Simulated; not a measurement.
The compound is Li2CuO2 (space group Immm, No. 71), taken as coordinates from a relaxation with the program, DFT PBE+U, scalar-relativistic, plane waves, PAW.

```
Li Cu O
1.0
     2.90386    0.00000    0.00000
     0.00000    3.70649    0.00000
     0.00000    0.00000    9.37175
Li Cu O
4 2 4
Direct
  0.50000 0.00000 0.78916
  0.00000 0.50000 0.71084
  0.00000 0.50000 0.28916
  0.50000 0.00000 0.21084
  0.00000 0.50000 0.00000
  0.50000 0.00000 0.50000
  0.50000 0.50000 0.85561
  0.00000 0.00000 0.64439
  0.00000 0.00000 0.35561
  0.50000 0.50000 0.14439
```

Describe how the polyhedra about Cu are linked (bonds: Cu–O below 2.2 Å).

Cu: CuO4 square, sharing edges with two neighbours.

They form chains of edge-sharing squares along [100]. Their corner atoms also have Li as close neighbours (those links are not drawn).

Centre to centre across a shared edge: 2.90 Å.

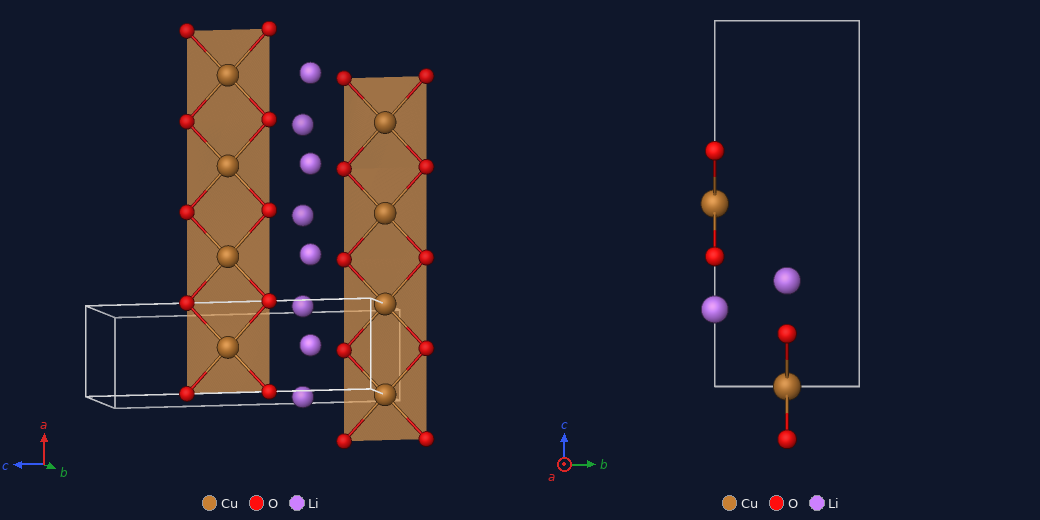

Polyhedra are drawn about Cu (bonds: Cu–O below 2.2 Å); other atoms are plain spheres. Two views of the same piece.

The PBE+U cell relaxation behind this (5 atoms in its input) took 6.9 min of wall time on one thread (processor not recorded). The program was a development build.
